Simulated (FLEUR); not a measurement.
System: InSe, space group R3m, 4 atoms in the primitive cell.

Space group R3m:H (No. 160). a = 4.000 Å, b = 4.000 Å, c = 25.320 Å, α = 90.00°, β = 90.00°, γ = 120.00°
```tsv
atom	site	symmetry	x	y	z
In	3a	3m	0.0000	0.0000	0.1114
In	3a	3m	0.0000	0.0000	0.0000
Se	3a	3m	0.6667	0.3333	0.1614
Se	3a	3m	0.3333	0.6667	0.2832
```

Computed with FLEUR MaX-R8.1 (later development tree): r2SCAN, all-electron, no spin polarisation, no spin-orbit coupling, 8×8×8 k mesh, Fermi-Dirac smearing of 0.05 eV.

Predict the main features of the band structure and density of states. The path is Γ–L–B1|B–Z–Γ–X|Q–F|P1–Z|L–P.

The bands leave a gap. The gap along this path is 0.85 eV and direct: both edges lie at Z. The top valence level at Z is a single band, not degenerate (spin aside). The top valence band spans 1.8 eV and the lowest conduction band 1.9 eV. The direct gaps are 3.34 eV at Γ, 3.20 eV at L and 0.85 eV at Z.

The meta-GGA is that of a development version, with a GGA for the radial functions and cores and without core tails. Spin-orbit coupling is left out, which matters for In and Se. LDA, GGA and most meta-GGA functionals understate gaps. In reduced coordinates of the cell that was run, L is (0.5, 0, 0), B1 is (0.5, 0.179, −0.179), B is (0.821, 0.5, 0.179), Z is (0.5, 0.5, 0.5), X is (0.34, 0, −0.34), Q is (0.66, 0.34, 0), F is (0.5, 0.5, 0), P1 is (0.66, 0.66, 0.179) and P is (0.821, 0.34, 0.34).

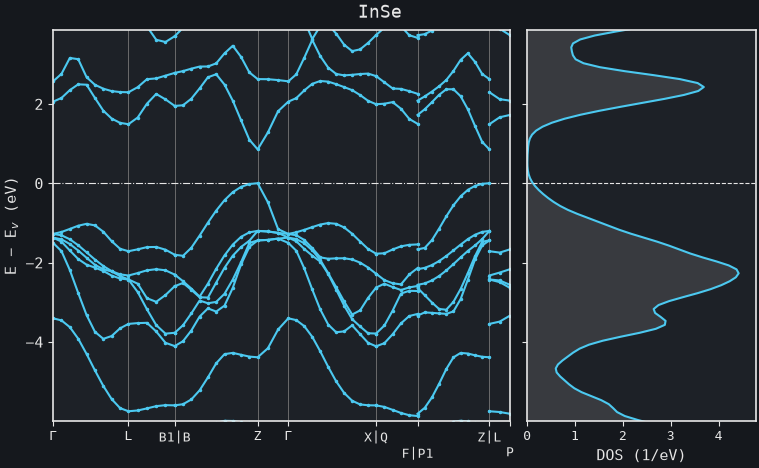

Band structure and density of states. Energies are counted from the top of the valence band. The DOS curve is built from the levels of the k mesh with Gaussians 0.55 eV wide, which also blur the band edges; ripples of that width can come from the mesh.
